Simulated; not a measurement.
# Calculations on ZrSi$_{17}$C$_{18}$

## 1. Relaxation

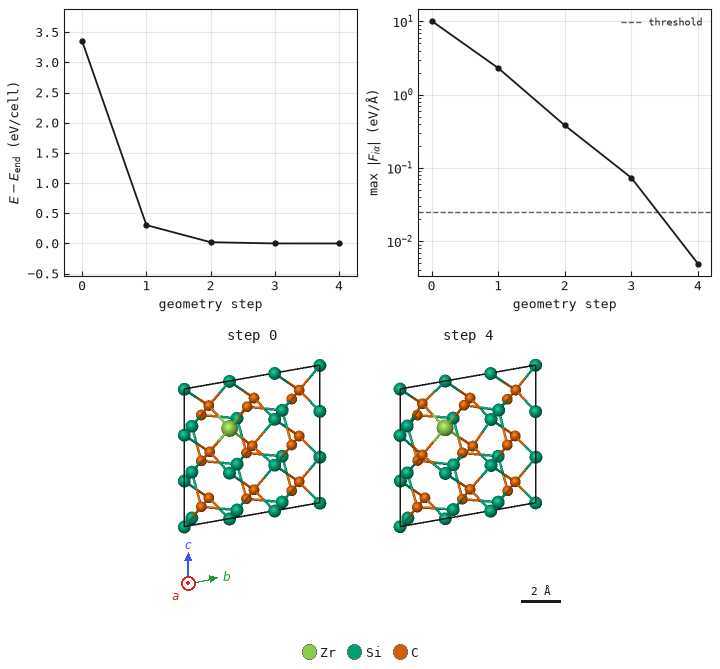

First and last geometry of a relaxation of a defect cell of composition ZrSi17C18, with the history of the run. Style: ball-and-stick. Shown: the cell of the calculation (origin shifted), along the a axis.

Case: Zr on a Si site (b), charge +0, atoms relaxed at the host's cell.

Theory: DFT PBE, scalar-relativistic, plane waves, PAW. (plane-wave cutoff 420 eV; k-point mesh 2 × 2 × 2; occupations gaussian; smearing width 0.01 eV; mesh shifted by (0.5, 0.5, 0.5); no spin polarisation; atoms relaxed in a fixed cell; force threshold 0.025 eV/Å; at most 45 steps)

Q: Did the run converge, and what did it change?

A: It converged. The largest move is that of a C atom, 0.27 Å along [−2 3 −1]. Largest moves by element: C 0.27 Å, Zr 0.07 Å, Si 0.05 Å. The cell doesn't change. Some distances before and after: C–Zr 1.805 → 2.103 Å, C–Zr 1.859 → 2.103 Å, C–Zr 1.954 → 2.133 Å, C–Si 2.016 → 1.847 Å. Bond angles that change, for instance: Zr–C–Si 114.4° → 103.6°, Si–C–Si 104.4° → 113.9°, Si–C–Si 107.3° → 114.8°. The energy falls by 3.352 eV per cell of the calculation in 4 geometry steps. Largest force component: 10 eV/Å at the start, 0.0049 eV/Å at the end. Cost: 43 s on 4 threads of Arm Neoverse V1, with other jobs on the host, peak memory 1.1 GiB.

```csv
step,"E − E(0), meV/atom","largest force component, eV/Å"
0,0.00,10.1655
1,-84.67,2.3091
2,-92.53,0.3812
3,-93.10,0.0735
4,-93.11,0.0049
```

Limits of the set-up: the periodic images lie only 7.4 Å apart, so the values are limited by the cell's size.

## 2. Relaxation

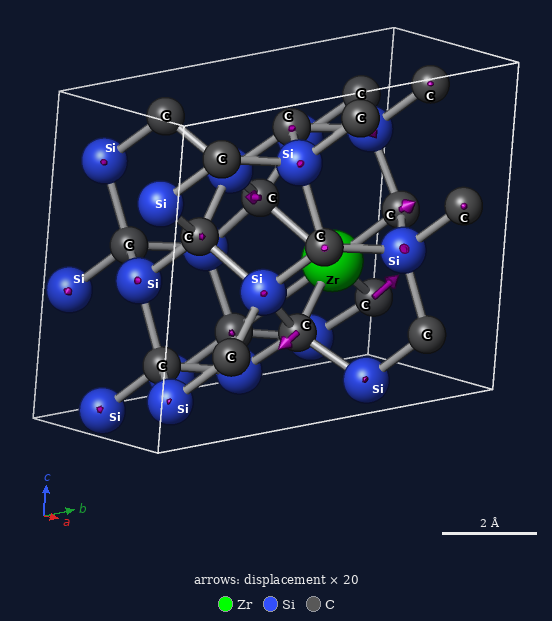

A relaxation of a defect cell of composition ZrSi₁₇C₁₈ (cell charge −1). The starting structure is drawn; purple arrows show the displacements, magnified 20 times.

Style: ball-and-stick. Shown: the cell of the calculation, slightly off an axis.

Case: Zr on a Si site (b), charge -1, atoms relaxed at the host's cell.

Theory: DFT PBE, scalar-relativistic, plane waves, PAW. (plane-wave cutoff 420 eV; k-point mesh 2 × 2 × 2; occupations gaussian; smearing width 0.01 eV; mesh shifted by (0.5, 0.5, 0.5); collinear spin; atoms relaxed in a fixed cell; force threshold 0.025 eV/Å; at most 45 steps)

### Atoms of which element are displaced furthest, and by how much?

Carbon: up to 0.040 Å, against 0.028 Å for zirconium.

### Describe the change and its energy.

The atom that moves furthest is a C atom (0.040 Å along [−1 2 1]). By element the largest moves are C 0.040 Å, Zr 0.028 Å, Si 0.013 Å. The lattice vectors keep their values. Near-neighbour distances that change, for instance: C–Zr 2.077 → 2.123 Å, C–Si 1.884 → 1.839 Å, C–Zr 3.081 → 3.103 Å, C–Si 1.867 → 1.845 Å. Over 6 geometry steps the energy falls by 72.1 meV per cell of the calculation. The largest force component goes from 0.89 to 0.00056 eV/Å. Cost: 2.1 min on 4 threads of Arm Neoverse V1 (shared host), peak memory 1.2 GiB.

Limits of the set-up: the k-point mesh may be coarse for a cell with partly filled bands; the periodic images lie only 7.4 Å apart, so the values are limited by the cell's size; the cell is charged, on a uniform background, and energies carry no finite-size correction.

## 3. Defect

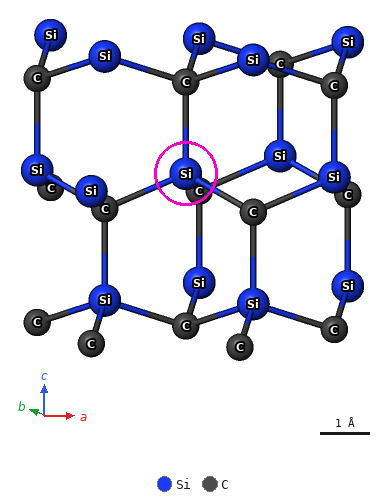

Perfect SiC. Style: ball-and-stick. Shown: the atoms within 4.6 Å of one point, in a slice 5.0 Å thick across the line of sight, slightly off an axis.

Level of theory: DFT PBE, scalar-relativistic, plane waves, PAW. Settings: plane-wave cutoff 420 eV; k-point mesh 2 × 2 × 2; occupations gaussian; smearing width 0.01 eV; mesh shifted by (0.5, 0.5, 0.5); collinear spin. The cell is small and the k-mesh coarse, so the numbers are rough. A uniform background neutralises the charged cell. The axes drawn are those of the host's conventional cell.

A silicon atom is replaced by zirconium at the ringed place, in charge state −1. The supercell has 36 sites, and the atoms are relaxed at the host's cell.

### How do the neighbours respond?

In the host the Si atom has 4 C at 1.89 to 1.91 Å; the Zr atom ends with 4 C at 2.12 to 2.15 Å. Of the host's atoms, a carbon atom moves furthest from its site, by 0.24 Å.

The relaxed defect, seen from the same direction:

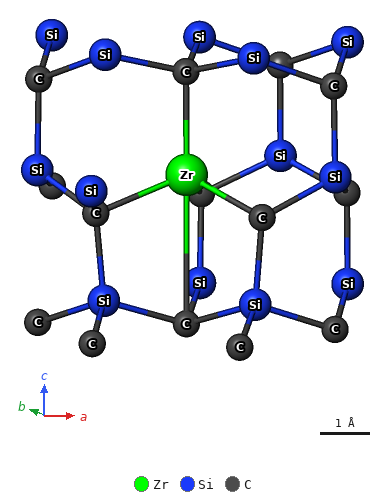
